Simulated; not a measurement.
The input:

```yaml
crystal:
  lattice:
    - [3.9044512986, 0.0, 0.0]
    - [-1.9522256493, 3.3813540124, 0.0]
    - [0.0, 0.0, 6.450783]
  atoms:
    - { symbol: Ge, position: [0.3333333333, 0.6666666667, 0.000392] }
    - { symbol: Ge, position: [0.6666666667, 0.3333333333, 0.500392] }
    - { symbol: Si, position: [0.3333333333, 0.6666666667, 0.374607] }
    - { symbol: Si, position: [0.6666666667, 0.3333333333, 0.874607] }
hamiltonian:
  xc: pbesol
  pseudopotentials: { kind: paw }
kpoints:
  mp_grid: { grid: [8, 8, 4] }
  band_path:
    path:
      - [[0.0, 0.0, 0.0], [0.5, 0.0, 0.0], [0.3333333333, 0.3333333333, 0.0], [0.0, 0.0, 0.0], [0.0, 0.0, 0.5], [0.5, 0.0, 0.5], [0.3333333333, 0.3333333333, 0.5], [0.0, 0.0, 0.5]]
      - [[0.5, 0.0, 0.5], [0.5, 0.0, 0.0]]
      - [[0.3333333333, 0.3333333333, 0.0], [0.3333333333, 0.3333333333, 0.5]]
    npoints: 14
scf:
  occupations: { method: fermi_dirac, width: 0.05 }
  n_extra_bands: 10
output:
  forces: true
  stress: true
  eigenvalues: true
  fatbands: true
```

System: wurtzite GeSi, space group P6_3mc (No. 186), 4 atoms in the cell.

PBEsol, built-in PAW, no spin polarisation, no spin-orbit coupling, 8×8×4 k mesh, 420 eV cutoff.

Predict the main features of the band structure. The path is Γ–M–K–Γ–A–L–H–A|L–M|K–H.

The material is gapped. The gap along this path is 0.35 eV, from the valence-band top at Γ to the conduction-band bottom at M; the smallest direct gap, at Γ, is only slightly larger at 0.40 eV. At Γ the lowest conduction band lies only 0.04 eV higher. Two bands meet at the valence-band top at Γ: it is doubly degenerate (spin aside). The top valence band spans 3.5 eV and the lowest conduction band 2.2 eV. The direct gaps are 4.37 eV at K, 3.13 eV at L and 2.16 eV at A.

Spin-orbit coupling is left out, which matters for Ge. The PAW data sets were made with another functional. LDA, GGA and most meta-GGA functionals understate gaps. The cell comes from a database of computed structures, and whether it is the stable form of this composition wasn't checked.

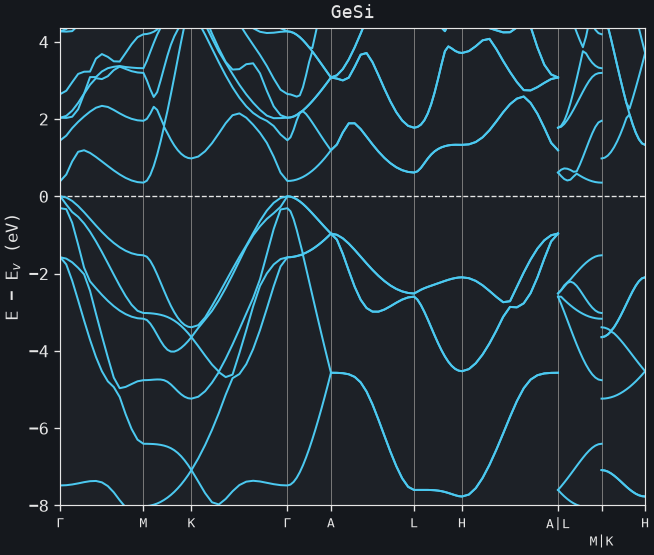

Band structure. Energies are counted from the top of the valence band.

A run of the PBEsol band structure behind this (4 atoms in its input) took 18 s on one thread of Intel Xeon at 2.3 GHz, with a peak memory of 0.45 GiB. Launch command: `dft run input.yaml --threads 1 --pin off --max-ram 3584MiB --backend cpu --events-out ev --progress --plain --runs-dir out`. The host was shared, so the time is rough. The program was a development build.
